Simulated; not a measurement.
PbSe

Input file:

```
crystal:
  lattice:
    - [12.4695805019, 0.0, 0.0]
    - [0.0, 4.3907204938, 0.0]
    - [0.0, 0.0, 4.3920941058]
  atoms:
    - { symbol: Pb, position: [0.8750325508, 0.75, 0.7493923945] }
    - { symbol: Pb, position: [0.3750325508, 0.75, 0.7506076055] }
    - { symbol: Pb, position: [0.1249674492, 0.25, 0.2506076055] }
    - { symbol: Pb, position: [0.6249674492, 0.25, 0.2493923945] }
    - { symbol: Se, position: [0.6250004372, 0.75, 0.7496416908] }
    - { symbol: Se, position: [0.1250004372, 0.75, 0.7503583092] }
    - { symbol: Se, position: [0.3749995628, 0.25, 0.2503583092] }
    - { symbol: Se, position: [0.8749995628, 0.25, 0.2496416908] }
basis:
  ecutwfc: 420
kpoints:
  mp_grid: { grid: [4, 8, 8] }
hamiltonian:
  xc: pbe
scf:
  occupations: { method: gaussian, width: 0.02 }
output:
  forces: true
  stress: true
  eigenvalues: true
  write_density: true
  write_potential: true
  elf: true
  volumetric_format: npy
relax:
  adjacent_minimum: "off"
  f_tol: 0.005
  max_steps: 80
  cell: { stress_tol: 0.05 }
```

Command:

```sh
dft run input.yaml --threads 4 --pin off --max-ram 9216MiB --backend cpu --events-out ev --progress --plain --runs-dir out
```

The fields are those of the relaxed geometry.

Space group Fm-3m; a cell that goes back to a database of computed crystals (as listed there, or changed since), not necessarily the ambient phase.

Level of theory: DFT PBE, scalar-relativistic, plane waves, PAW.

In a PAW calculation such maps are meaningful between the atoms, not at the nuclei.

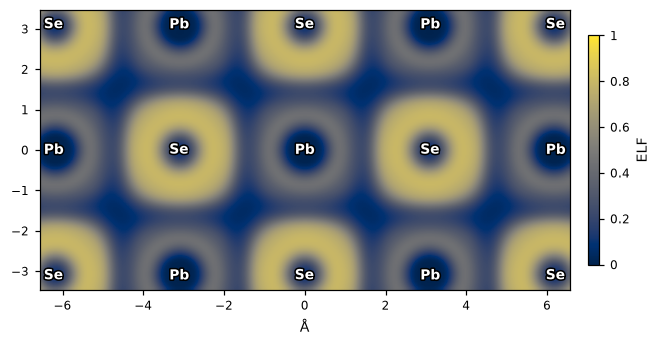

Figure 1. Electron localisation function on the (011̄) plane of the calculation cell.

Question: Read the bonding off the picture.

Answer:
- The plane passes through Pb and Se nuclei.
- Pb–Se (3.11 Å): the ELF is about 0.30 at the midpoint.

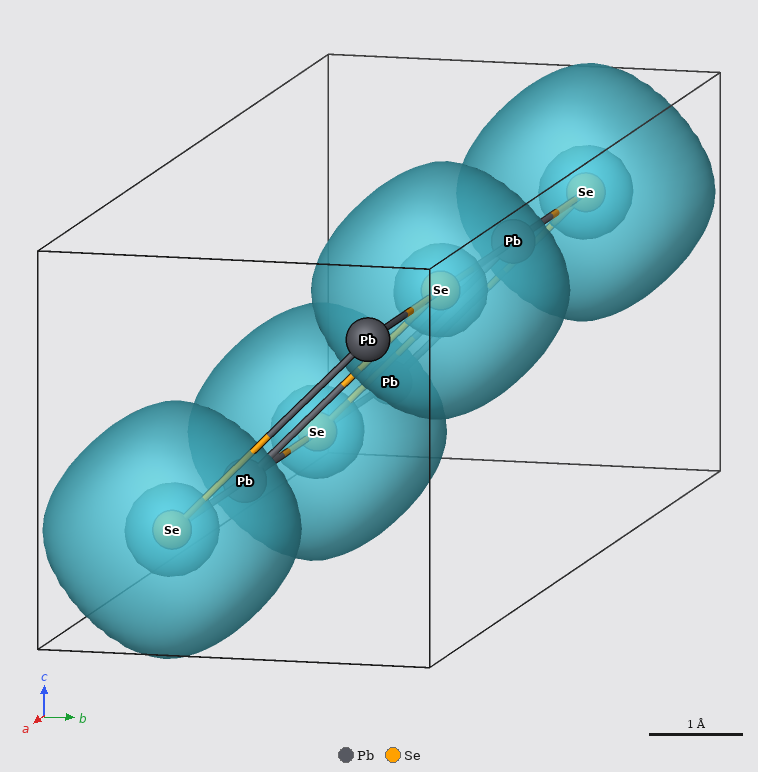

Figure 2. Isosurface of the electron localisation function at 0.6 (cyan), seen slightly off an axis. Only the valence region is drawn (cores and ρ < 0.01 e/Å³ removed). Sticks mark near contacts.

Question: Identify the bonds, lone pairs and shells in this picture.

Answer: The surface consists of four regions wrapped around Se (the valence shell of each), counted in one cell of 8 atoms. Regions shared between cells count once.

Question: Metal or insulator at this level of theory?

Answer: It is gapped, with a Kohn–Sham gap of 0.43 eV on the k-point mesh, an upper bound to the gap of this method.

The PBE cell relaxation behind this (8 atoms in its input) took 44 s on 4 threads of AMD EPYC 7R43 (Zen 3), with a peak memory of 1.4 GiB. The host was shared, so the time is rough. The program was a development build.
